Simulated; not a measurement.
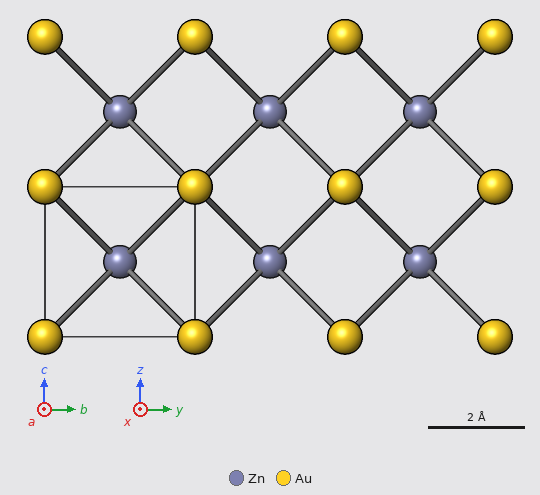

Energy scan for a crystal of ZnAu (Pm-3m), in which the cell is strained equally along x and y and separately along z, with the atoms kept at their fractional coordinates. x, y and z are the Cartesian axes of the input. The picture shows the reference cell. Style: ball-and-stick. Shown: the cell of the calculation, repeated 2 × 3 × 2 with one cell outlined, along the a axis.

The calculation used DFT PBE, scalar-relativistic, plane waves, PAW. (plane-wave cutoff 420 eV; k-point mesh 16 × 16 × 16; occupations gaussian; smearing width 0.15 eV; no spin polarisation). Energies (free energies at the smearing named) are counted from the cell as listed in its source, which wasn't relaxed.

```
CELL_PARAMETERS angstrom
3.14700 0.00000 0.00000
0.00000 3.14700 0.00000
0.00000 0.00000 3.14700
ATOMIC_POSITIONS crystal
Zn 0.50000 0.50000 0.50000
Au 0.00000 0.00000 0.00000
```

**Predict the energy profile on a grid with rows −0.050, −0.025, 0.000, 0.025, 0.050 and columns −0.050, −0.025, 0.000, 0.025, 0.050 (strain along x and y; strain along z).**

Rows: strain along x and y; columns: strain along z; values in meV/atom.

|  | −0.050 | −0.025 | 0.000 | 0.025 | 0.050 |
| --- | --- | --- | --- | --- | --- |
| −0.050 | 261.0 | 187.4 | 129.4 | 84.3 | 50.4 |
| −0.025 | 126.7 | 77.7 | 42.4 | 18.3 | 3.5 |
| 0.000 | 44.5 | 16.8 | 0.0 | −7.4 | −6.7 |
| 0.025 | 3.9 | −6.5 | −7.4 | −0.9 | 11.9 |
| 0.050 | −3.8 | −0.1 | 11.9 | 30.1 | 53.0 |

In pairs of (strain along x and y; strain along z): the lowest computed points lie at (0.000, 0.025), (0.025, 0.000) (−7.4 meV/atom), the highest at (−0.050, −0.050) (261.0 meV/atom). The valley is tilted: raising the in-plane strain is made harder by raising the strain along z. Over the ranges scanned the energy rises more along the first axis, the in-plane strain. The pressure runs from −9.4 GPa at (0.050, 0.050) to 37.6 GPa at (−0.050, −0.050).

Run times: 25 of the runs behind this (PBE single point; inputs of 2 atoms) took 3.7 to 16 s of wall time each (median 11 s), on one thread of Arm Neoverse V2. Launch command: `dft run input.yaml --threads 1 --pin off --max-ram 2560MiB --backend cpu --events-out ev --progress --plain --runs-dir out`. The hosts were shared, so the times are rough. The program was a development build.
